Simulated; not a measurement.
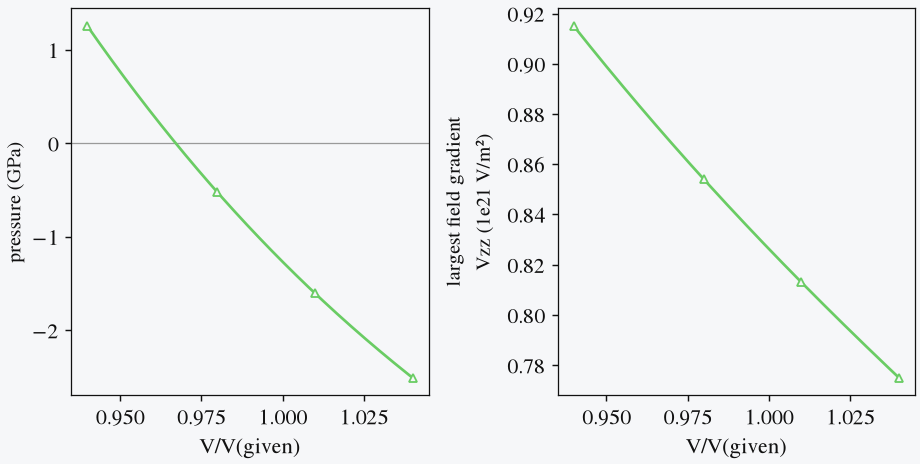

Calculation: periodic Kohn-Sham DFT of a crystal at fixed atoms, scaled to the stated factor times the given cell; pressure positive in compression. Level: PBEsol.

| setting | value |
| --- | --- |
| method | frozen-core PAW |
| relativity | scalar |
| k mesh | 8×8×4 |
| occupations | Fermi–Dirac |
| smearing width | 0.01 eV |
| wave cutoff | 420 eV |
| PAW set | soft_2 |

Cell as given: a = 4.633 Å, b = 4.633 Å, c = 7.602 Å, α = 90.00°, β = 90.00°, γ = 120.00°; 4 atoms.

**Figure.** Pressure and largest field gradient Vzz against V/V(given) for CdTe, space group P6_3mc (No. 186).

V(given) is 35.33 Å³/atom.

The pressure falls from 1.255 GPa at V/V(given) 0.94 to −2.510 GPa at 1.04, and changes sign near 0.97. The largest field gradient Vzz falls from 0.915 1e21 V/m² at V/V(given) 0.94 to 0.775 1e21 V/m² at 1.04.

Limits of the calculation: PAW files made with PBE; field gradient without spin-orbit coupling on heavy atoms; no spin-orbit coupling on heavy atoms; the atomic fractions, and in a volume scan the shape, are frozen while scaling, which makes layered, chain and framework solids too stiff.

Timing: 4 timed runs behind this (inputs of 4 atoms) took 20 to 28 s of wall time each, on one thread of Arm Neoverse V1. Launch command: `dft run input.yaml --threads 1 --pin off --max-ram 6144MiB --backend cpu --events-out ev --progress --plain --runs-dir out`. The hosts were shared with other jobs. The program was a development build.
